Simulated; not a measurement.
## Geometry relaxation of W4Si8Cl (part 3 of 3)

Continued. System: W4Si8Cl (slab, 13 atoms in the cell). Method: DFT PBEsol, scalar-relativistic, plane waves, PAW, no spin polarisation; cutoff 420 eV, 7×7×1 k-mesh, Gaussian smearing of 0.1 eV. The structure derives from an entry of the Crystallography Open Database. The input holds or restrains some coordinates. It belongs to a series of runs on one base structure; here: Cl put at a top Si site.

Geometry of the input (Å; fractional positions):
```
4.5290  0.0000  0.0000
-2.2645  3.9079  0.0000
0.0000  0.0000  25.7935
Si 0.1655  0.3310  0.3295
Si 0.8345  0.6690  0.3295
W  0.5000  0.0000  0.3295
Si 0.6655  0.3310  0.4173
Si 0.3345  0.6690  0.4173
W  0.0000  0.0000  0.4173
Si 0.1660  0.3320  0.5057
Si 0.8340  0.6680  0.5057
W  0.5000  0.0000  0.5039
Si 0.6614  0.3229  0.5945
Si 0.3386  0.6771  0.5945
W  0.0000  0.0000  0.5880
Cl 0.3386  0.6771  0.6775
```

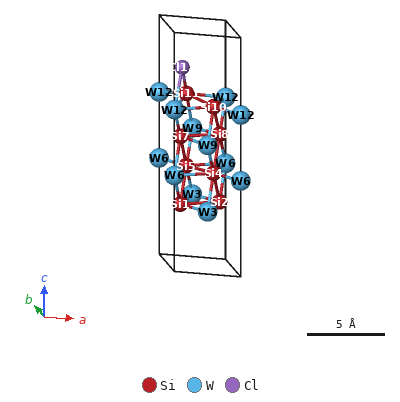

Fig. 1: The geometry at step 7 of the log (ball-and-stick view of the cell of the calculation, with the vacuum cut short, seen slightly off an axis; atoms are numbered from 1 in the order of the input).

### What the program printed, continued
```
  k-point 2: bands = ["-70.4200", "-70.3416", "-70.3336", "-70.2617", "-34.8411", "-34.8369", "-34.7649", "-34.7266", "-34.7174", "-34.7065", "-34.6534", "-34.6185", "-34.6166", "-34.5514", "-34.5433", "-34.4958", "-12.5437", "-9.3392", "-8.2149", "-6.7404", "-5.8681", "-5.3918", "-4.6800", "-4.2609", "-3.8085", "-2.8005", "-2.3659", "-2.0355", "-1.4536", "-1.1588", "-1.0500", "-0.4979", "-0.3926", "-0.2809", "0.3907", "0.4455", "0.8612", "0.9290", "0.9484", "1.0143", "1.1715", "1.1871", "1.3233", "1.7294", "2.1941", "2.5698", "2.8206", "3.0838", "3.2317", "4.0718", "4.1870", "4.4245", "4.7428", "4.9232", "5.2259", "5.6389", "5.9591", "6.3276", "7.1271", "7.4167", "7.5193"]
  k-point 15: bands = ["-70.4196", "-70.3418", "-70.3336", "-70.2620", "-34.8752", "-34.8425", "-34.7661", "-34.7359", "-34.7191", "-34.6856", "-34.6421", "-34.6291", "-34.6063", "-34.5499", "-34.5354", "-34.4939", "-12.5230", "-8.7623", "-7.6198", "-6.5128", "-6.1374", "-5.6437", "-5.3231", "-4.4288", "-3.2243", "-3.0593", "-2.9748", "-1.9829", "-1.6815", "-1.4753", "-1.1091", "-1.0413", "-0.4941", "-0.2620", "-0.1421", "0.2709", "0.4994", "0.6984", "0.8934", "0.9558", "1.0759", "1.3076", "1.4930", "1.7383", "2.2212", "2.3071", "2.7085", "2.8640", "3.5149", "4.8208", "4.9632", "5.2369", "5.5182", "5.6981", "5.9136", "6.3008", "6.4909", "6.8559", "6.9445", "6.9788", "7.1675"]
--- Relaxed structure (13 steps of the walk, 13 accepted, 0 SCFs on fresh bases) ---
  F+E_penalty+E_count = -47060.57738068 eV   max|allowed force component| = 1.886e-2 eV/Å
  atoms:
    - { symbol: Si, position: [0.1655010549, 0.33100210979999994, 0.32954003709999996] }
    - { symbol: Si, position: [0.8344989451, 0.6689978902, 0.32954003709999996] }
    - { symbol: W, position: [0.49999999999999994, 0.0, 0.32954003709999996] }
    - { symbol: Si, position: [0.6655010549, 0.33100210979999994, 0.4173337349999999] }
    - { symbol: Si, position: [0.33449894509999994, 0.6689978901999999, 0.4173337349999999] }
    - { symbol: W, position: [0.0, 0.0, 0.4173337349999999] }
    - { symbol: Si, position: [0.16794774468590376, 0.3358954893718074, 0.5069970637796042] }
    - { symbol: Si, position: [0.8352016481052487, 0.6704032962104977, 0.5048402069126048] }
    - { symbol: W, position: [0.5015025181236827, 0.0030050362473659368, 0.5032759496901299] }
    - { symbol: Si, position: [0.6718642661785481, 0.34372853235709677, 0.5887072338820049] }
    - { symbol: Si, position: [0.3375135522061109, 0.6750271044122218, 0.6036485410978669] }
    - { symbol: W, position: [0.0035828968828242325, 0.007165793765648464, 0.59015326081427] }
    - { symbol: Cl, position: [0.14492746987527705, 0.2898549397505541, 0.6773708766958185] }
```

### Trajectory as extended XYZ (Å, eV, eV/Å), 13 frames, from step=1 to step=13
```
13
Lattice="4.5290 0.0000 0.0000 -2.2645 3.9079 0.0000 0.0000 0.0000 25.7935" Properties=species:S:1:pos:R:3:forces:R:3 step=1 energy=-47059.91814
Si    0.0000    1.2935    8.5000    0.0000  -0.2499  -0.4791
Si    2.2645    2.6144    8.5000    0.0000   0.2618  -0.4481
W     2.2645    0.0000    8.5000    0.0000  -0.0148   1.9793
Si    2.2645    1.2935   10.7645    0.0000  -0.1835  -0.3875
Si    0.0000    2.6144   10.7645    0.0000   0.1754  -0.4631
W     0.0000    0.0000   10.7645    0.0000  -0.0170  -0.0748
Si    0.0000    1.2975   13.0447    0.0000   0.0573  -0.0735
Si    2.2645    2.6104   13.0447    0.0000  -0.1132   0.1180
W     2.2645    0.0000   12.9967    0.0000   0.2463  -0.5253
Si    2.2645    1.2617   15.3345    0.0000   0.4686  -0.4644
Si    0.0000    2.6461   15.3345    0.0000  -0.4845   0.4570
W     0.0000    0.0000   15.1669    0.0000  -0.0736  -0.4133
Cl    0.0000    2.6461   17.4745    0.0000  -0.0728   0.7740
13
Lattice="4.5290 0.0000 0.0000 -2.2645 3.9079 0.0000 0.0000 0.0000 25.7935" Properties=species:S:1:pos:R:3:forces:R:3 step=2 energy=-47060.07745
Si    0.0000    1.2935    8.5000    0.0000  -0.2529  -0.4786
Si    2.2645    2.6144    8.5000    0.0000   0.2657  -0.4460
W     2.2645    0.0000    8.5000    0.0000  -0.0159   1.9658
Si    2.2645    1.2935   10.7645    0.0000  -0.1532  -0.4113
Si    0.0000    2.6144   10.7645    0.0000   0.1385  -0.5422
W     0.0000    0.0000   10.7645    0.0000   0.0357  -0.2446
Si    0.0000    1.3147   13.0484    0.0000  -0.0149  -0.1400
Si    2.2645    2.6109   13.0289    0.0000  -0.0592   0.0385
W     2.2645    0.0071   12.9737    0.0000   0.1129  -0.1707
Si    2.2645    1.2728   15.2742    0.0000   0.0864  -0.1499
Si    0.0000    2.6139   15.4827    0.0000  -0.0636   0.4386
W     0.0000   -0.0136   15.1320    0.0000   0.0008   0.3527
Cl    0.0000    2.5844   17.6587    0.0000  -0.0802  -0.2124
13
Lattice="4.5290 0.0000 0.0000 -2.2645 3.9079 0.0000 0.0000 0.0000 25.7935" Properties=species:S:1:pos:R:3:forces:R:3 step=3 energy=-47060.09992
Si    0.0000    1.2935    8.5000    0.0000  -0.2627  -0.4533
Si    2.2645    2.6144    8.5000    0.0000   0.2712  -0.4299
W     2.2645    0.0000    8.5000    0.0000  -0.0142   1.9547
Si    2.2645    1.2935   10.7645    0.0000  -0.1190  -0.3707
Si    0.0000    2.6144   10.7645    0.0000   0.1041  -0.5209
W     0.0000    0.0000   10.7645    0.0000   0.0372  -0.1793
Si    0.0000    1.3109   13.0627    0.0000  -0.0266  -0.0429
Si    2.2645    2.6113   13.0466    0.0000   0.0073   0.0346
W     2.2645    0.0103   12.9674    0.0000   0.0284   0.1238
Si    2.2645    1.2676   15.2689    0.0000  -0.0519  -0.0143
Si    0.0000    2.5934   15.5578    0.0000   0.0774   0.3111
W     0.0000   -0.0228   15.1753    0.0000   0.0330  -0.1328
Cl    0.0000    2.4993   17.7272    0.0000  -0.0842  -0.2811
13
Lattice="4.5290 0.0000 0.0000 -2.2645 3.9079 0.0000 0.0000 0.0000 25.7935" Properties=species:S:1:pos:R:3:forces:R:3 step=4 energy=-47060.12591
Si    0.0000    1.2935    8.5000    0.0000  -0.2652  -0.4517
Si    2.2645    2.6144    8.5000    0.0000   0.2693  -0.4392
W     2.2645    0.0000    8.5000    0.0000  -0.0118   1.9539
Si    2.2645    1.2935   10.7645    0.0000  -0.1136  -0.3587
Si    0.0000    2.6144   10.7645    0.0000   0.1179  -0.5150
W     0.0000    0.0000   10.7645    0.0000   0.0476  -0.1614
Si    0.0000    1.3138   13.0577    0.0000  -0.0135   0.0147
Si    2.2645    2.6139   13.0490    0.0000  -0.0083  -0.0051
W     2.2645    0.0147   12.9717    0.0000  -0.0036   0.0217
Si    2.2645    1.2726   15.2650    0.0000  -0.1252  -0.0271
Si    0.0000    2.5989   15.5804    0.0000   0.1564   0.1907
W     0.0000   -0.0157   15.1729    0.0000   0.0773   0.0377
Cl    0.0000    2.3049   17.7290    0.0000  -0.1271  -0.2595
13
Lattice="4.5290 0.0000 0.0000 -2.2645 3.9079 0.0000 0.0000 0.0000 25.7935" Properties=species:S:1:pos:R:3:forces:R:3 step=5 energy=-47060.17223
Si    0.0000    1.2935    8.5000    0.0000  -0.2726  -0.4491
Si    2.2645    2.6144    8.5000    0.0000   0.2725  -0.4438
W     2.2645    0.0000    8.5000    0.0000  -0.0113   1.9515
Si    2.2645    1.2935   10.7645    0.0000  -0.0935  -0.3548
Si    0.0000    2.6144   10.7645    0.0000   0.1190  -0.5142
W     0.0000    0.0000   10.7645    0.0000   0.0596  -0.1388
Si    0.0000    1.3175   13.0587    0.0000  -0.0101   0.0362
Si    2.2645    2.6185   13.0528    0.0000  -0.0214  -0.0406
W     2.2645    0.0188   12.9715    0.0000  -0.0098   0.0329
Si    2.2645    1.2785   15.2602    0.0000  -0.1009  -0.0495
Si    0.0000    2.6154   15.5906    0.0000   0.1758   0.0916
W     0.0000   -0.0033   15.1800    0.0000   0.1349   0.0948
Cl    0.0000    2.1117   17.7026    0.0000  -0.2418  -0.2147
13
Lattice="4.5290 0.0000 0.0000 -2.2645 3.9079 0.0000 0.0000 0.0000 25.7935" Properties=species:S:1:pos:R:3:forces:R:3 step=6 energy=-47060.24686
Si    0.0000    1.2935    8.5000    0.0000  -0.2796  -0.4476
Si    2.2645    2.6144    8.5000    0.0000   0.2760  -0.4486
W     2.2645    0.0000    8.5000    0.0000  -0.0138   1.9581
Si    2.2645    1.2935   10.7645    0.0000  -0.0700  -0.3432
Si    0.0000    2.6144   10.7645    0.0000   0.1250  -0.5050
W     0.0000    0.0000   10.7645    0.0000   0.0810  -0.1214
Si    0.0000    1.3228   13.0611    0.0000  -0.0083   0.0554
Si    2.2645    2.6249   13.0564    0.0000  -0.0296  -0.0630
W     2.2645    0.0241   12.9727    0.0000  -0.0173   0.0372
Si    2.2645    1.2900   15.2546    0.0000  -0.0164  -0.0684
Si    0.0000    2.6366   15.6026    0.0000   0.1685  -0.0176
W     0.0000    0.0145   15.1898    0.0000   0.1700   0.1540
Cl    0.0000    1.9232   17.6614    0.0000  -0.3848  -0.1885
13
Lattice="4.5290 0.0000 0.0000 -2.2645 3.9079 0.0000 0.0000 0.0000 25.7935" Properties=species:S:1:pos:R:3:forces:R:3 step=7 energy=-47060.34719
Si    0.0000    1.2935    8.5000    0.0000  -0.2862  -0.4438
Si    2.2645    2.6144    8.5000    0.0000   0.2808  -0.4494
W     2.2645    0.0000    8.5000    0.0000  -0.0178   1.9621
Si    2.2645    1.2935   10.7645    0.0000  -0.0495  -0.3244
Si    0.0000    2.6144   10.7645    0.0000   0.1338  -0.4878
W     0.0000    0.0000   10.7645    0.0000   0.1047  -0.1167
Si    0.0000    1.3281   13.0649    0.0000  -0.0030   0.0706
Si    2.2645    2.6315   13.0591    0.0000  -0.0320  -0.0821
W     2.2645    0.0293   12.9745    0.0000  -0.0208   0.0463
Si    2.2645    1.3056   15.2479    0.0000   0.0595  -0.0925
Si    0.0000    2.6572   15.6167    0.0000   0.1747  -0.1327
W     0.0000    0.0335   15.2013    0.0000   0.1575   0.2030
Cl    0.0000    1.7395   17.6070    0.0000  -0.5012  -0.1521
13
Lattice="4.5290 0.0000 0.0000 -2.2645 3.9079 0.0000 0.0000 0.0000 25.7935" Properties=species:S:1:pos:R:3:forces:R:3 step=8 energy=-47060.46423
Si    0.0000    1.2935    8.5000    0.0000  -0.2895  -0.4361
Si    2.2645    2.6144    8.5000    0.0000   0.2844  -0.4388
W     2.2645    0.0000    8.5000    0.0000  -0.0204   1.9484
Si    2.2645    1.2935   10.7645    0.0000  -0.0338  -0.3039
Si    0.0000    2.6144   10.7645    0.0000   0.1491  -0.4639
W     0.0000    0.0000   10.7645    0.0000   0.1330  -0.1134
Si    0.0000    1.3343   13.0721    0.0000   0.0234   0.0542
Si    2.2645    2.6404   13.0590    0.0000  -0.0067  -0.0859
W     2.2645    0.0343   12.9779    0.0000   0.0173   0.0624
Si    2.2645    1.3335   15.2351    0.0000   0.1671  -0.0626
Si    0.0000    2.6955   15.6105    0.0000   0.0818  -0.0887
W     0.0000    0.0665   15.2197    0.0000  -0.0220   0.0176
Cl    0.0000    1.5601   17.5311    0.0000  -0.4829  -0.0893
13
Lattice="4.5290 0.0000 0.0000 -2.2645 3.9079 0.0000 0.0000 0.0000 25.7935" Properties=species:S:1:pos:R:3:forces:R:3 step=9 energy=-47060.54117
Si    0.0000    1.2935    8.5000    0.0000  -0.2926  -0.4361
Si    2.2645    2.6144    8.5000    0.0000   0.2907  -0.4299
W     2.2645    0.0000    8.5000    0.0000  -0.0245   1.9410
Si    2.2645    1.2935   10.7645    0.0000  -0.0421  -0.3076
Si    0.0000    2.6144   10.7645    0.0000   0.1705  -0.4559
W     0.0000    0.0000   10.7645    0.0000   0.1594  -0.1453
Si    0.0000    1.3399   13.0773    0.0000   0.0194   0.0184
Si    2.2645    2.6436   13.0455    0.0000   0.0003  -0.0536
W     2.2645    0.0387   12.9819    0.0000  -0.0309  -0.0188
Si    2.2645    1.3555   15.2182    0.0000   0.1268  -0.1104
Si    0.0000    2.7071   15.6169    0.0000  -0.0040  -0.1457
W     0.0000    0.0725   15.2189    0.0000  -0.1107   0.0346
Cl    0.0000    1.3765   17.4713    0.0000  -0.2620   0.1095
13
Lattice="4.5290 0.0000 0.0000 -2.2645 3.9079 0.0000 0.0000 0.0000 25.7935" Properties=species:S:1:pos:R:3:forces:R:3 step=10 energy=-47060.56917
Si    0.0000    1.2935    8.5000    0.0000  -0.2977  -0.4348
Si    2.2645    2.6144    8.5000    0.0000   0.2941  -0.4204
W     2.2645    0.0000    8.5000    0.0000  -0.0397   1.9205
Si    2.2645    1.2935   10.7645    0.0000  -0.1172  -0.3620
Si    0.0000    2.6144   10.7645    0.0000   0.0907  -0.5320
W     0.0000    0.0000   10.7645    0.0000   0.0553  -0.2011
Si    0.0000    1.3134   13.0835    0.0000  -0.0017  -0.0137
Si    2.2645    2.6155   13.0252    0.0000   0.0047  -0.0076
W     2.2645    0.0118   12.9729    0.0000  -0.0362   0.0570
Si    2.2645    1.3167   15.1849    0.0000   0.0900  -0.0390
Si    0.0000    2.6441   15.6221    0.0000  -0.0541  -0.1670
W     0.0000    0.0131   15.2149    0.0000   0.0393   0.0059
Cl    0.0000    1.1829   17.4519    0.0000  -0.0275   0.1937
13
Lattice="4.5290 0.0000 0.0000 -2.2645 3.9079 0.0000 0.0000 0.0000 25.7935" Properties=species:S:1:pos:R:3:forces:R:3 step=11 energy=-47060.57383
Si    0.0000    1.2935    8.5000    0.0000  -0.2952  -0.4363
Si    2.2645    2.6144    8.5000    0.0000   0.2910  -0.4174
W     2.2645    0.0000    8.5000    0.0000  -0.0379   1.9148
Si    2.2645    1.2935   10.7645    0.0000  -0.1250  -0.3870
Si    0.0000    2.6144   10.7645    0.0000   0.1051  -0.5416
W     0.0000    0.0000   10.7645    0.0000   0.0469  -0.1838
Si    0.0000    1.3124   13.0785    0.0000  -0.0023  -0.0177
Si    2.2645    2.6162   13.0236    0.0000   0.0010  -0.0089
W     2.2645    0.0106   12.9761    0.0000  -0.0169   0.0796
Si    2.2645    1.3241   15.1913    0.0000   0.0602  -0.0274
Si    0.0000    2.6405   15.5850    0.0000  -0.0870  -0.0117
W     0.0000    0.0198   15.2145    0.0000   0.0540   0.2077
Cl    0.0000    1.1334   17.4894    0.0000   0.0061  -0.1715
13
Lattice="4.5290 0.0000 0.0000 -2.2645 3.9079 0.0000 0.0000 0.0000 25.7935" Properties=species:S:1:pos:R:3:forces:R:3 step=12 energy=-47060.57698
Si    0.0000    1.2935    8.5000    0.0000  -0.2932  -0.4399
Si    2.2645    2.6144    8.5000    0.0000   0.2897  -0.4138
W     2.2645    0.0000    8.5000    0.0000  -0.0382   1.9114
Si    2.2645    1.2935   10.7645    0.0000  -0.1341  -0.3861
Si    0.0000    2.6144   10.7645    0.0000   0.1140  -0.5382
W     0.0000    0.0000   10.7645    0.0000   0.0446  -0.1558
Si    0.0000    1.3117   13.0790    0.0000  -0.0037  -0.0374
Si    2.2645    2.6181   13.0216    0.0000  -0.0052  -0.0199
W     2.2645    0.0097   12.9801    0.0000   0.0078   0.0157
Si    2.2645    1.3342   15.1862    0.0000   0.0448  -0.0009
Si    0.0000    2.6399   15.5615    0.0000  -0.0256   0.0280
W     0.0000    0.0246   15.2186    0.0000   0.0032   0.0311
Cl    0.0000    1.1346   17.4671    0.0000  -0.0041   0.0051
13
Lattice="4.5290 0.0000 0.0000 -2.2645 3.9079 0.0000 0.0000 0.0000 25.7935" Properties=species:S:1:pos:R:3:forces:R:3 step=13 energy=-47060.57738
Si    0.0000    1.2935    8.5000    0.0000  -0.2937  -0.4391
Si    2.2645    2.6144    8.5000    0.0000   0.2907  -0.4130
W     2.2645    0.0000    8.5000    0.0000  -0.0382   1.9159
Si    2.2645    1.2935   10.7645    0.0000  -0.1329  -0.3845
Si    0.0000    2.6144   10.7645    0.0000   0.1232  -0.5361
W     0.0000    0.0000   10.7645    0.0000   0.0531  -0.1556
Si    0.0000    1.3126   13.0772    0.0000  -0.0027  -0.0049
Si    2.2645    2.6198   13.0216    0.0000   0.0078  -0.0059
W     2.2645    0.0117   12.9813    0.0000  -0.0027   0.0162
Si    2.2645    1.3432   15.1848    0.0000  -0.0127  -0.0003
Si    0.0000    2.6379   15.5702    0.0000   0.0189  -0.0021
W     0.0000    0.0280   15.2221    0.0000  -0.0115   0.0077
Cl    0.0000    1.1327   17.4718    0.0000   0.0008   0.0020
```

### Results in brief

- outcome: converged under the restraints of the input
- electrons treated: 95
- free energy: −47060.5774 eV
- work function, top face: 5.54 eV
- work function, bottom face: 4.23 eV
- Fermi energy: 3.081 eV
- gap on the k-point mesh: none (metallic)
- final volume: 456.51 Å³
- work function (upper face): 5.54 eV
- largest force (length of the vector) at the end, held atoms and coordinates included: 1.916 eV/Å
- hardware: 1 thread of Intel Xeon (Granite Rapids), 32 GiB of memory available, shared host
- wall time: 5.7 min
- peak memory: 0.85 GiB

Warnings of the run: the exchange-correlation potential is rough where the density is thin. Spin–orbit coupling is left out, which matters for W. The cell holds an odd number of electrons but the run has no spin polarisation.
